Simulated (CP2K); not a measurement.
# AlAs: single-point calculation

System: AlAs (F-43m, 2 atoms in the cell).
Method: with the settings of its input (CP2K 2026.2).

The structure derives from an entry of the Crystallography Open Database. The geometry comes from this level: r2SCAN. It belongs to a series of runs on one base structure; here: KPOINTS = 7x7x7.

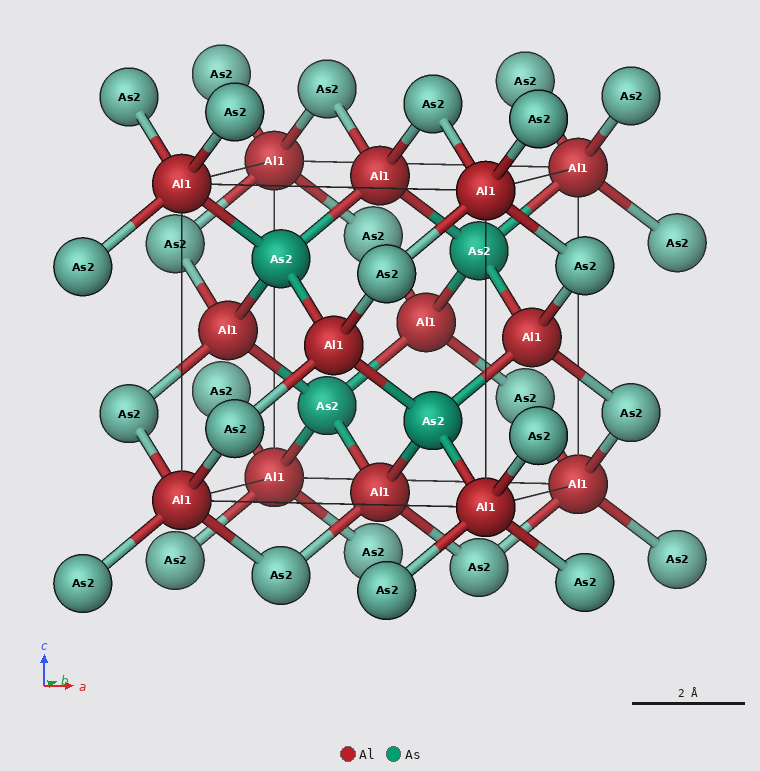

Fig. 1: The structure (ball-and-stick view of the cell 4 times as large as that of the calculation, set on its symmetry axes, seen at an oblique angle; neighbours outside the cell are drawn fainter; atoms are numbered from 1 in the order of the input).

Input
```
&GLOBAL
 PROJECT run
 RUN_TYPE ENERGY_FORCE
 PRINT_LEVEL LOW
&END GLOBAL
&FORCE_EVAL
 METHOD QS
 STRESS_TENSOR ANALYTICAL
 &DFT
  BASIS_SET_FILE_NAME BASIS_MOLOPT
  POTENTIAL_FILE_NAME GTH_POTENTIALS
  &QS
   EXTRAPOLATION USE_GUESS
  &END QS
  &MGRID
   CUTOFF 350
   REL_CUTOFF 50
  &END MGRID
  &XC
   &XC_FUNCTIONAL PBE
   &END XC_FUNCTIONAL
  &END XC
  &KPOINTS
   SCHEME MONKHORST-PACK 7 7 7
   SYMMETRY F
   FULL_GRID F
  &END KPOINTS
  &SCF
   ADDED_MOS 8
   EPS_SCF 1e-6
   MAX_SCF 80
   &DIAGONALIZATION
   &END DIAGONALIZATION
   &MIXING
    METHOD BROYDEN_MIXING
    ALPHA 0.3
   &END MIXING
   &SMEAR
    METHOD FERMI_DIRAC
    ELECTRONIC_TEMPERATURE [K] 232
   &END SMEAR
   &PRINT
    &ITERATION_INFO
    &END ITERATION_INFO
   &END PRINT
  &END SCF
  &PRINT
   &BAND_STRUCTURE
    FILE_NAME bands.bs
    ADDED_MOS 6
    &KPOINT_SET
     UNITS B_VECTOR
     SPECIAL_POINT 0.00000000 0.00000000 0.00000000
     NPOINTS 0
    &END KPOINT_SET
    &KPOINT_SET
     UNITS B_VECTOR
     SPECIAL_POINT -0.50000000 -0.50000000 0.00000000
     NPOINTS 0
    &END KPOINT_SET
    &KPOINT_SET
     UNITS B_VECTOR
     SPECIAL_POINT -0.37500000 -0.37500000 0.25000000
     NPOINTS 0
    &END KPOINT_SET
    &KPOINT_SET
     UNITS B_VECTOR
     SPECIAL_POINT -0.37500000 0.00000000 0.37500000
     NPOINTS 0
    &END KPOINT_SET
    &KPOINT_SET
     UNITS B_VECTOR
     SPECIAL_POINT 0.00000000 0.00000000 0.50000000
     NPOINTS 0
    &END KPOINT_SET
    &KPOINT_SET
     UNITS B_VECTOR
     SPECIAL_POINT -0.50000000 -0.25000000 0.25000000
     NPOINTS 0
    &END KPOINT_SET
    &KPOINT_SET
     UNITS B_VECTOR
     SPECIAL_POINT 0.00000000 0.50000000 0.50000000
     NPOINTS 0
    &END KPOINT_SET
   &END BAND_STRUCTURE
  &END PRINT
 &END DFT
 &SUBSYS
  &CELL
   A 4.01484649 0.00000000 0.00000000
   B 2.00742324 3.47695905 0.00000000
   C 2.00742324 1.15898635 3.27810843
  &END CELL
  &COORD
   SCALED
   Al -0.00000000 0.00000000 0.00000000
   As 0.25000000 0.25000000 0.25000000
  &END COORD
  &KIND Al
   BASIS_SET DZVP-MOLOPT-SR-GTH
   POTENTIAL GTH-PBE
  &END KIND
  &KIND As
   BASIS_SET DZVP-MOLOPT-SR-GTH
   POTENTIAL GTH-PBE
  &END KIND
 &END SUBSYS
 &PRINT
  &STRESS_TENSOR
  &END STRESS_TENSOR
  &FORCES
  &END FORCES
 &END PRINT
&END FORCE_EVAL
```

Hardware: 2 threads of Arm Neoverse V1, 24 GiB of memory available, shared host.

Command:
```bash
cp2k.psmp -i run.inp
```

What the program printed
```
uupqui

 CP2K| version string:                                       CP2K version 2026.2
 CP2K|            -lib tblite libvori libbqb
 CP2K| Input file name                                                   run.inp

 GLOBAL| Force Environment number                                              1
 GLOBAL| Cholesky decomposition library                                ScaLAPACK
 GLOBAL| Direct generalized diagonalization requested                          F
 GLOBAL| Matrix multiplication library                                 ScaLAPACK

 GENERATE|  Preliminary Number of Bonds generated:                             0
 GENERATE|  Achieved consistency in connectivity generation.

 *******************************************************************************
 *******************************************************************************
 **                                                                           **
 **     #####                         ##              ##                      **
 **    ##   ##            ##          ##              ##                      **
 **   ##     ##                       ##            ######                    **
 **   ##     ##  ##   ##  ##   #####  ##  ##   ####   ##    #####    #####    **
 **   ##     ##  ##   ##  ##  ##      ## ##   ##      ##   ##   ##  ##   ##   **
 **   ##  ## ##  ##   ##  ##  ##      ####     ###    ##   ######   ######    **
 **    ##  ###   ##   ##  ##  ##      ## ##      ##   ##   ##       ##        **
 **     #######   #####   ##   #####  ##  ##  ####    ##    #####   ##        **
 **           ##                                                    ##        **
 **                                                                           **
 **                                                ... make the atoms dance   **
 **                                                                           **
 **                      J. Chem. Phys. 152, 194103 (2020)                    **
 **                                                                           **
 *******************************************************************************

 TOTAL NUMBERS AND MAXIMUM NUMBERS

  Total number of            - Atomic kinds:                                   2
                             - Atoms:                                          2
                             - Shell sets:                                     2
                             - Shells:                                        10
                             - Primitive Cartesian functions:                  8
                             - Cartesian basis functions:                     28
                             - Spherical basis functions:                     26

  Maximum angular momentum of- Orbital basis functions:                        2
                             - Local part of the GTH pseudopotential:          0
                             - Non-local part of the GTH pseudopotential:      4

 SCF PARAMETERS         Density guess:                                    ATOMIC
                        --------------------------------------------------------
                        max_scf:                                              80
                        max_scf_history:                                       0
                        max_diis:                                              4
                        --------------------------------------------------------
                        eps_scf:                                        1.00E-06
                        eps_scf_history:                                0.00E+00
                        eps_diis:                                       1.00E-01
                        eps_eigval:                                     1.00E-05
                        --------------------------------------------------------
                        level_shift [a.u.]:                             0.000000
                        added MOs                                         8    0
                        --------------------------------------------------------
                        Mixing method:                            BROYDEN_MIXING
                                                charge density mixing in g-space
                        --------------------------------------------------------
                        Smear method:                                FERMI_DIRAC
                        Electronic temperature [K]:                        232.0
                        Electronic temperature [a.u.]:                  7.35E-04
                        Accuracy threshold:                             1.00E-10
                        --------------------------------------------------------
                        No outer SCF

 Extrapolation method: initial_guess

 Number of electrons:                                                          8
 Number of occupied orbitals:                                                  4
 Number of molecular orbitals:                                                12

 Number of orbital functions:                                                 26
 Number of independent orbital functions:                                     26

 SCF WAVEFUNCTION OPTIMIZATION

  ------------------------------------------------------------------------------
     1 NoMix/Diag. 0.30E+00    0.5     1.16400111        -8.5015740553 -8.50E+00
     2 Broy./Diag. 0.30E+00    0.6     0.04774005        -8.3216451527  1.80E-01
     3 Broy./Diag. 0.30E+00    0.6     0.05860892        -8.3874723215 -6.58E-02
     4 Broy./Diag. 0.30E+00    0.6     0.01401085        -8.4247686853 -3.73E-02
     5 Broy./Diag. 0.30E+00    0.6     0.00161174        -8.4202943410  4.47E-03
     6 Broy./Diag. 0.30E+00    0.6     0.00031769        -8.4186596873  1.63E-03
     7 Broy./Diag. 0.30E+00    0.6     0.00003961        -8.4184752764  1.84E-04
     8 Broy./Diag. 0.30E+00    0.6     0.00005659        -8.4188294916 -3.54E-04
     9 Broy./Diag. 0.30E+00    0.6     0.00000118        -8.4188615788 -3.21E-05
    10 Broy./Diag. 0.30E+00    0.6     0.00000093        -8.4188628028 -1.22E-06

  *** SCF run converged in    10 steps ***

  Electronic density on regular grids:         -8.0000000000       -0.0000000000
  Core density on regular grids:                7.9999999980       -0.0000000020
  Total charge density on r-space grids:       -0.0000000020
  Total charge density g-space grids:          -0.0000000020

  Overlap energy of the core charge distribution:               0.00000000018301
  Self energy of the core charge distribution:                -19.20414543999093
  Core Hamiltonian energy:                                      4.26025587792815
  Hartree energy:                                               8.92863174354605
  Exchange-correlation energy:                                 -2.40360498443799
  Electronic entropic energy:                                  -0.00000000000000
  Fermi energy:                                                 0.16150676502294

  Total energy:                                                -8.41886280277171
  Total energy (extrapolated to T->0):                         -8.41886280277171

 KPOINTS| Band Structure Calculation
 KPOINTS| Number of k-point sets                                               7
 KPOINTS| Number of added MOs/bands                                            6
 KPOINTS| Number of k-points in set    1                                       1
 KPOINTS| In units of b-vector [2pi/Bohr]
 KPOINTS| Special point     1 not specifi     0.000000     0.000000     0.000000
 KPOINTS| Time for k-point line                                            0.002
 KPOINTS| Number of k-points in set    2                                       1
 KPOINTS| In units of b-vector [2pi/Bohr]
 KPOINTS| Special point     1 not specifi    -0.500000    -0.500000     0.000000
 KPOINTS| Time for k-point line                                            0.002
 KPOINTS| Number of k-points in set    3                                       1
 KPOINTS| In units of b-vector [2pi/Bohr]
 KPOINTS| Special point     1 not specifi    -0.375000    -0.375000     0.250000
 KPOINTS| Time for k-point line                                            0.002
 KPOINTS| Number of k-points in set    4                                       1
 KPOINTS| In units of b-vector [2pi/Bohr]
 KPOINTS| Special point     1 not specifi    -0.375000     0.000000     0.375000
 KPOINTS| Time for k-point line                                            0.002
 KPOINTS| Number of k-points in set    5                                       1
 KPOINTS| In units of b-vector [2pi/Bohr]
 KPOINTS| Special point     1 not specifi     0.000000     0.000000     0.500000
 KPOINTS| Time for k-point line                                            0.002
 KPOINTS| Number of k-points in set    6                                       1
 KPOINTS| In units of b-vector [2pi/Bohr]
 KPOINTS| Special point     1 not specifi    -0.500000    -0.250000     0.250000
 KPOINTS| Time for k-point line                                            0.002
 KPOINTS| Number of k-points in set    7                                       1
 KPOINTS| In units of b-vector [2pi/Bohr]
 KPOINTS| Special point     1 not specifi     0.000000     0.500000     0.500000
 KPOINTS| Time for k-point line                                            0.002

 ENERGY| Total FORCE_EVAL ( QS ) energy [hartree]             -8.418861278093338

 FORCES| Atomic forces [hartree/bohr]
 FORCES|   Atom     x               y               z               |f|
 FORCES|      1  4.79656549E-10  5.41554426E-09 -3.18670371E-10   5.44607573E-09
 FORCES|      2  3.16233955E-09 -3.31249300E-09  1.80480277E-09   4.92242972E-09
 FORCES| Sum     3.64199610E-09  2.10305125E-09  1.48613240E-09
 FORCES| Total atomic force                                       4.46044276E-09

 STRESS| Analytical stress tensor [bar]
 STRESS|                        x                   y                   z
 STRESS|      x        2.49362899741E+04  -2.45702041812E-02  -1.73737586477E-02
 STRESS|      y       -2.45702041812E-02   2.49363140506E+04   1.00542508273E-02
 STRESS|      z       -1.73737586477E-02   1.00542508273E-02   2.49362755102E+04
 STRESS| 1/3 Trace                                             2.49362931783E+04
 STRESS| Determinant                                           1.55058538427E+13

 STRESS| Eigenvectors and eigenvalues of the analytical stress tensor [bar]
 STRESS|                        1                   2                   3
 STRESS| Eigenvalues   2.49362630915E+04   2.49362816369E+04   2.49363348067E+04
 STRESS|      x           0.632317305400     -0.551283292425     -0.544299142737
 STRESS|      y           0.155119800232     -0.598262048611      0.786142715267
 STRESS|      z           0.759020864580      0.581523217665      0.292776492309
```

Results in brief

| quantity | value |
| --- | --- |
| outcome | converged |
| space group (tolerance 0.01 Å) | F-43m (216) |
| electrons treated | 8 |
| free energy | −229.0889 eV |
| band gap | 1.63 eV |
| pressure | 2.49 GPa |
| largest force (length of the vector) | under 0.001 eV/Å |
| wall time | 7.4 s (CPU time 12 s) |
| peak memory | 0.21 GiB |

Notes

Settings noted for this run: KPOINTS = 7x7x7.
